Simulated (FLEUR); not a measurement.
# Energy of ZnSe along an even scaling of the cell

System: ZnSe (2 atoms in the cell).
Method: Kohn-Sham DFT of a periodic cell, PBE, all-electron, no spin polarisation (FLEUR MaX-R8.1 (later development tree)).

The 7 runs differ only in the geometry, by an even scaling of the cell at fixed fractional positions. The structure derives from an entry of the Crystallography Open Database.

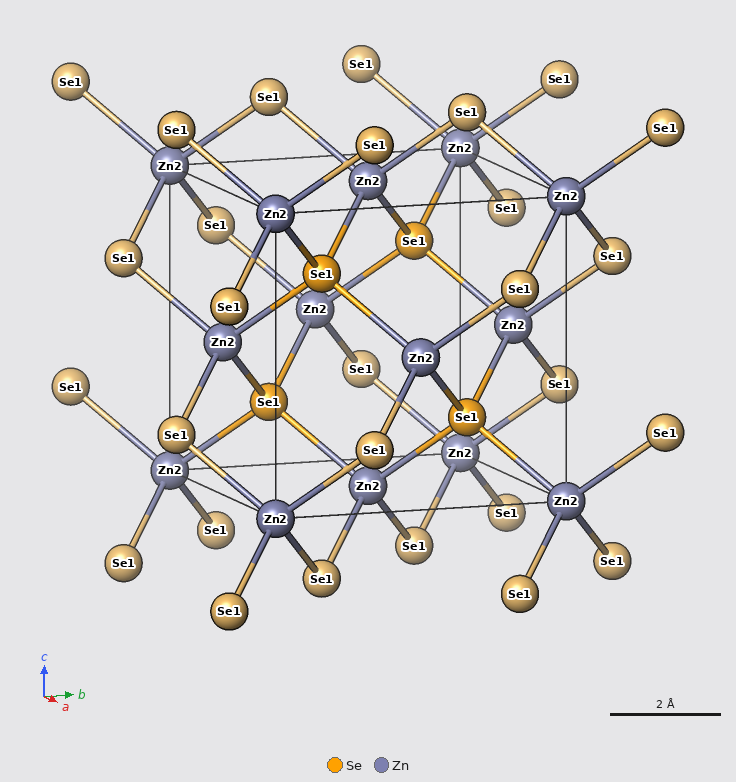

Figure 1. The structure of run 4 (ball-and-stick view of the cell 4 times as large as that of the calculation, set on its symmetry axes, seen slightly off an axis; neighbours outside the cell are drawn fainter; atoms are numbered from 1 in the order of the input).

## Input of run 4
```
<?xml version="1.0" encoding="UTF-8" standalone="no"?>
<fleurInput fleurInputVersion="0.39">
   <comment>
      ZnSe                                                                                                
   </comment>
   <calculationSetup>
      <cutoffs Kmax="3.99" Gmax="12.4" GmaxXC="12.4" numbands="0"/>
      <scfLoop itmax="60" minDistance="0.00001" maxIterBroyd="15" imix="Anderson" alpha="0.05" precondParam="0.0" spinf="2.0" sdNocoIR="T"/>
      <coreElectrons ctail="T" frcor="F" kcrel="0" coretail_lmax="0"/>
      <xcFunctional name="pbe" relativisticCorrections="F"/>
      <magnetism jspins="1"/>
      <soc l_soc="F" theta="0.0" phi="0.0" spav="F"/>
      <expertModes spex="0" secvar="F"/>
      <geometryOptimization l_f="T" forcealpha="1.0" forcemix="BFGS" epsdisp="0.0005" epsforce="0.0002"/>
      <ldaU l_linMix="F" mixParam="0.05" spinf="1.0"/>
   </calculationSetup>
   <cell>
      <bzIntegration valenceElectrons="36.0" mode="hist" fermiSmearingEnergy="0.00183747">
         <kPointListSelection listName="default-1"/>
         <!-- k-points included here -->
         <xi:include xmlns:xi="http://www.w3.org/2001/XInclude" href="kpts.xml"> </xi:include>
      </bzIntegration>
      <!-- symmetry operations included here -->
      <xi:include xmlns:xi="http://www.w3.org/2001/XInclude" href="sym.xml"> </xi:include>
      <bulkLattice scale="1.0">
         <bravaisMatrix>
            <row-1>    0.0000000000000000     5.3551058918914798     5.3551058918914798</row-1>
            <row-2>    5.3551058918914798     0.0000000000000000     5.3551058918914798</row-2>
            <row-3>    5.3551058918914798     5.3551058918914798     0.0000000000000000</row-3>
         </bravaisMatrix>
      </bulkLattice>
   </cell>
   <atomSpecies>
      <species name="Selenium (Se)" element="Se" atomicNumber="34">
         <mtSphere radius="2.08" gridPoints="711" logIncrement="0.017"/>
         <atomicCutoffs lmax="9" lnonsphr="7"/>
         <electronConfig flipSpins="F">
            <coreConfig>(1s1/2) (2s1/2) (2p1/2) (2p3/2) (3s1/2) (3p1/2) (3p3/2)</coreConfig>
            <valenceConfig>(3d3/2) (3d5/2) (4s1/2) (4p1/2) (4p3/2)</valenceConfig>
            <stateOccupation state="(4p1/2)" spinUp="0.666667" spinDown="0.666667"/>
            <stateOccupation state="(4p3/2)" spinUp="1.333333" spinDown="1.333333"/>
         </electronConfig>
         <energyParameters s="4" p="4" d="4" f="4"/>
         <lo type="SCLO" l="2" n="3" eDeriv="0"/>
         <lo type="SCLO" l="0" n="4" eDeriv="2"/>
         <lo type="SCLO" l="1" n="4" eDeriv="2"/>
         <lo type="SCLO" l="3" n="4" eDeriv="2"/>
      </species>
      <species name="Zinc (Zn)" element="Zn" atomicNumber="30">
         <mtSphere radius="2.08" gridPoints="711" logIncrement="0.017"/>
         <atomicCutoffs lmax="9" lnonsphr="7"/>
         <electronConfig flipSpins="F">
            <coreConfig>(1s1/2) (2s1/2) (2p1/2) (2p3/2)</coreConfig>
            <valenceConfig>(3s1/2) (3p1/2) (3p3/2) (4s1/2) (3d3/2) (3d5/2)</valenceConfig>
         </electronConfig>
         <energyParameters s="4" p="4" d="3" f="4"/>
         <lo type="SCLO" l="0" n="3" eDeriv="0"/>
         <lo type="SCLO" l="1" n="3" eDeriv="0"/>
         <lo type="SCLO" l="1" n="3" eDeriv="1"/>
         <lo type="HELO" l="2" n="4" eDeriv="0"/>
         <lo type="HELO" l="2" n="4" eDeriv="1"/>
         <lo type="SCLO" l="3" n="4" eDeriv="2"/>
      </species>
   </atomSpecies>
   <atomGroups>
      <atomGroup species="Selenium (Se)">
         <relPos label="                   1">-1.000/4.000 -1.000/4.000 -1.000/4.000</relPos>
         <force calculate="T" relaxXYZ="TTT"/>
      </atomGroup>
      <atomGroup species="Zinc (Zn)">
         <relPos label="                   2">.0000000000 .0000000000 .0000000000</relPos>
         <force calculate="T" relaxXYZ="TTT"/>
      </atomGroup>
   </atomGroups>
   <output dos="F" band="F" slice="F">
      <checks vchk="F" cdinf="F"/>
      <bandDOS minEnergy="-.5*Htr" maxEnergy="0.5*Htr" sigma="0.015" storeEVData="T"/>
      <vacuumDOS vacdos="F" integ="F" star="F" nstars="0" locx1="0.0" locy1="0.0" locx2="0.0" locy2="0.0" nstm="0" tworkf="0.0"/>
      <unfoldingBand unfoldBand="F" supercellX="1" supercellY="1" supercellZ="1"/>
      <plotting iplot="0" polar="F">
         <plot TwoD="T" vec1="  1.0  0.0  0.0" vec2="  0.0  1.0  0.0" vec3="  0.0  0.0  1.0" zero="  0.0  0.0  0.0" file="plot"/>
      </plotting>
      <chargeDensitySlicing numkpt="0" minEigenval="0.0" maxEigenval="0.0" nnne="0" pallst="F"/>
      <specialOutput eonly="F"/>
      <moessbauerParams electricFieldGradient="T" isomerShift="T" coreHyperfine="T" valenceHyperfine="T"/>
      <magneticCircularDichroism mcd="F" energyLo="-10.0" energyUp="0.0"/>
   </output>
  <!-- We include the file relax.xml here to enable relaxations (see documentation) -->
  <xi:include xmlns:xi="http://www.w3.org/2001/XInclude" href="relax.xml"> <xi:fallback/> </xi:include>
</fleurInput>
```

Command:
```bash
inpgen -f crystal.txt -profile fastHighL; fleur_MPI
```

Run 5 has the same physical settings and fractional positions; its lattice vectors (Å) are:
```
   0.000000    2.852567    2.852567
   2.852567    0.000000    2.852567
   2.852567    2.852567    0.000000
```

## Results, with one run withheld

| run | volume per atom (Å³) | free energy per atom, from the lowest run given (meV) | gap on the mesh (eV) |
| --- | --- | --- | --- |
| 1 | 21.391 | 39.83 | 1.55 |
| 2 | 21.846 | 24.29 | 1.46 |
| 3 | 22.301 | 11.63 | 1.38 |
| 4 | 22.757 | 3.95 | 1.29 |
| 5 | 23.212 | ? | ? |
| 6 | 23.667 | 0.00 | 1.14 |
| 7 | 24.122 | 2.35 | 1.07 |

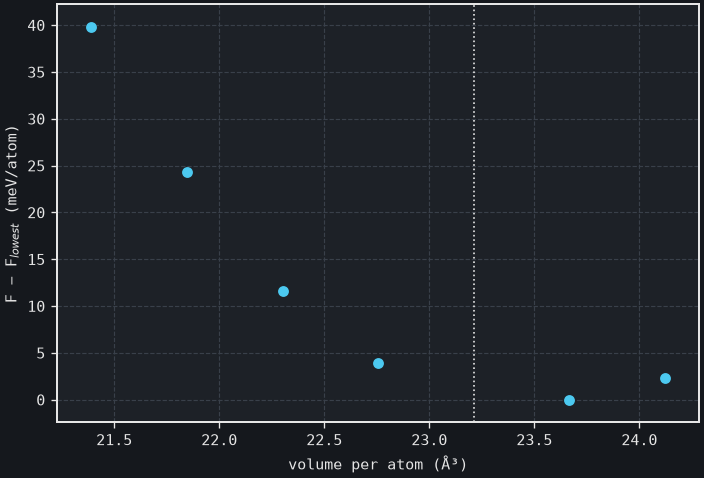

Figure 2. Free energy per atom of the runs given; the dotted line marks run 5.

Estimate the energy of run 5 from the others.

A cubic polynomial in V^(−2/3) (the Birch–Murnaghan form), fitted to the 6 runs given, misses them by at most 0.50 meV per atom. With x = V^(−2/3) − 0.12493 Å⁻², it reads F = 5.6646 + 4047.5 x + 6.4746e+05 x² − 3.8242e+06 x³ (meV per atom). At run 5 it gives 0.14 meV per atom, and the run itself gives 0.16. The fit has its minimum at 23.500 Å³ per atom, where V d²F/dV² gives 61.4 GPa: the bulk modulus at this level, since symmetry fixes the shape and the positions. The gap on the mesh goes, without turning, from 1.55 eV in run 1 to 1.07 eV in run 7; run 5 has 1.22 eV. These are gaps of this functional on this mesh, which can miss the band edges; they aren't the measured gap.

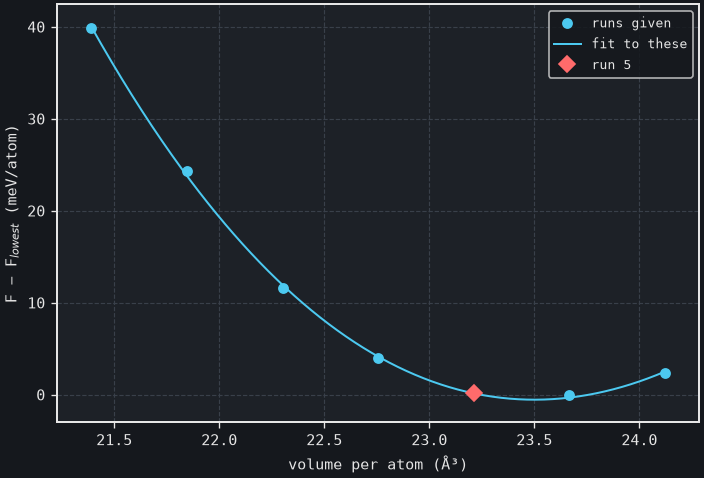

Figure 3. The fit and the withheld run.

## Output (run 5)
```
Welcome to FLEUR        (www.flapw.de)
      MaX-Release 8.1          (www.max-centre.eu)

 ========== k-point set info ==========
 Selected k-point list: default-1
 k-point list type: mesh
 8 x 8 x 8
 Number of k points: 29

 ------------Calculation Setup---------------------------
 Number of MPI-tasks      :            1
 Number of PE/node        :            1
 Number of OMP-threads    :            1
 Most efficient MPI parallelization for:
           1          29
 Additional eigenvalue parallelization possible
 Number of basis functions:          428
 Approximate size of matrices (H+S) per k-point:         0.005 GB
 --------------------------------------------------------

 Iteration:     1   Distance:       6.94006904 me/bohr^3

 Iteration:     2   Distance:       6.04693721 me/bohr^3

 Iteration:     3   Distance:       3.77481678 me/bohr^3

 Iteration:     4   Distance:       1.78658844 me/bohr^3

 Iteration:     5   Distance:       1.49350618 me/bohr^3

 Iteration:     6   Distance:       0.54031021 me/bohr^3

 Iteration:     7   Distance:       0.30499424 me/bohr^3

 Iteration:     8   Distance:       0.05615917 me/bohr^3

 Iteration:     9   Distance:       0.01539184 me/bohr^3

 Iteration:    10   Distance:       0.00890795 me/bohr^3

 Iteration:    11   Distance:       0.00147981 me/bohr^3

 Iteration:    12   Distance:       0.00126980 me/bohr^3

 Iteration:    13   Distance:       0.00020706 me/bohr^3

 Iteration:    14   Distance:       0.00002888 me/bohr^3

 Iteration:    15   Distance:       0.00001461 me/bohr^3

 Iteration:    16   Distance:       0.00001289 me/bohr^3

 Iteration:    17   Distance:       0.00000844 me/bohr^3

 ********************************************************************
 Run finished successfully
 Stop message:
   all done
 ********************************************************************
```

Wall time of the runs with 2 atoms in the input: PBE equation of state (6 runs), 52 to 62 s each; PBE single point, 82 s. They ran on one thread of Arm Neoverse V1. Each time covers all that its run computed. The hosts were shared, so the times are rough.
